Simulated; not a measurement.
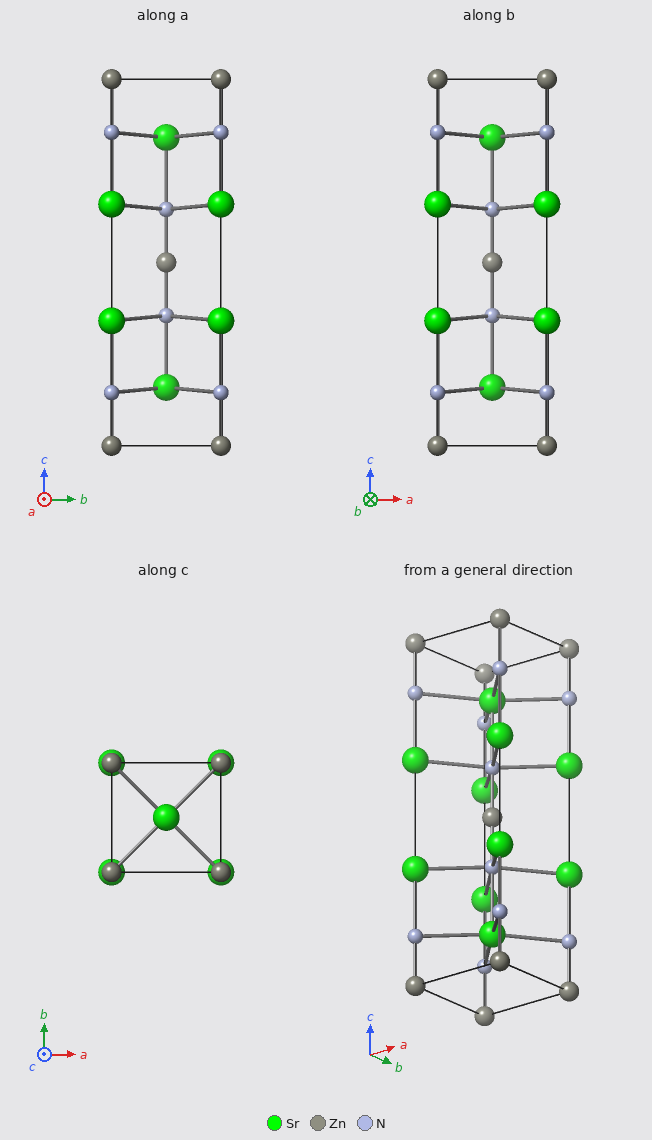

View along the a axis, along the b axis, along the c axis and from a general direction, drawn as a ball-and-stick model. Thin lines show the conventional unit cell, with boundary atoms drawn in all their periodic places.

The cell is given by a = 3.857 Å, b = 3.857 Å, c = 12.935 Å, α = 90.00°, β = 90.00°, γ = 90.00°.

Bonding distances used: N–Sr up to 3.19 Å, N–Zn up to 2.36 Å (cut-off distances).

### Determine the stoichiometry.

Sr$_{2}$ZnN$_{2}$. The cell holds 4 Sr, 2 Zn, 4 N, counting shared atoms by their share.

### State the lattice type.

Body-centred tetragonal.

### What are the neighbours of Zn?

Each Zn has two N in a linear arrangement at about 1.9 Å.

### What is the coordination of N?

Five Sr and one Zn in a distorted octahedral arrangement (about 2.5 to 2.7 Å to Sr, 1.9 Å to Zn).

### What kind of network do the bonds form?

With all bonds counted the structure is a three-dimensional framework. Leaving out the bonds to Sr, what remains is separate ZnN2 groups.

Origin of the cell: a structure as deposited in the Crystallography Open Database. Earlier steps of the study may have refined or changed the cell and positions. The program was used for an electronic-structure calculation on it.

At this level of theory the cell isn't at rest (stretched, at -6 GPa and force components up to 0.9 eV/Å), so its distances can differ from those at equilibrium, the more so the softer the solid.

Cost: the LDA single point behind this (5 atoms in its input) took 17 s on one thread (processor not recorded). The program was a development build.
